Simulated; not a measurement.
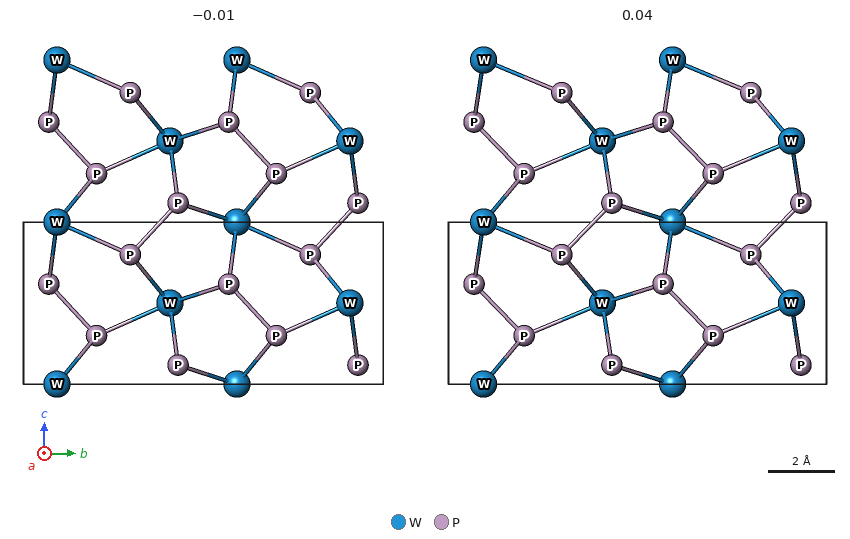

Solid P₂W (set up in Cmc2_1), held at several strains, with the atoms relaxed (per unit of the tabulated number the cell is strained by 1.0 along b, 1.0 along a). The picture shows the first and the last member. A ball-and-stick model of the conventional cell (2 times the calculation's cell), repeated 1 × 1 × 2 with one cell outlined, seen along the a axis. Lengths and directions refer to the drawn axes.

Computed with an electronic-structure code: PBEsol, built-in PAW. (plane-wave cutoff 420 eV; k-point mesh 7 × 7 × 5; occupations fermi-dirac; smearing width 0.05 eV; no spin polarisation; atoms relaxed in a fixed cell; force threshold 0.01 eV/Å)

| strain | energy (meV/atom) |
| --- | --- |
| −0.01 | 0.69 |
| 0 | 0.00 |
| 0.01 | 8.26 |
| 0.02 | ? |
| 0.04 | 79.89 |

Question: Estimate the missing row from the others, and compare with the calculation.

Answer: A parabola through three neighbouring rows (0, 0.01, 0.04) gives, with Lagrange weights, (−0.5000)(0.00) + (1.3333)(8.26) + (0.1667)(79.89) = 24.33 meV/atom. The calculation gives 24.79 meV/atom. The estimate is 0.46 meV/atom too low. From the first member to the last: W–W 3.133 → 3.291 Å, P–W 2.465 → 2.604 Å, P–W 2.461 → 2.552 Å.

The whole series:

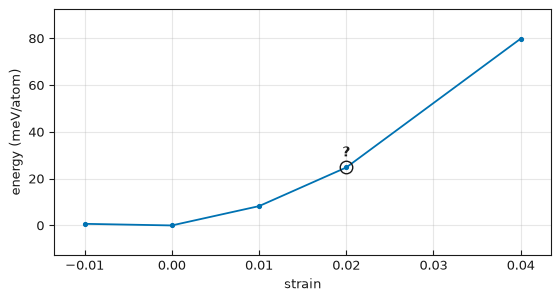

Whether another phase lies lower wasn't checked.

Cost: 5 timed runs behind this (PBEsol relaxation; inputs of 6 atoms) took 15 to 21 s of wall time each (median 17 s), on 2 threads of Intel Xeon Platinum 8375C (Ice Lake). Launch command: `dft run input.yaml --threads 2 --pin off --max-ram 5632MiB --backend cpu --events-out ev --progress --plain --runs-dir out`. The hosts were shared, and the program was a development build.
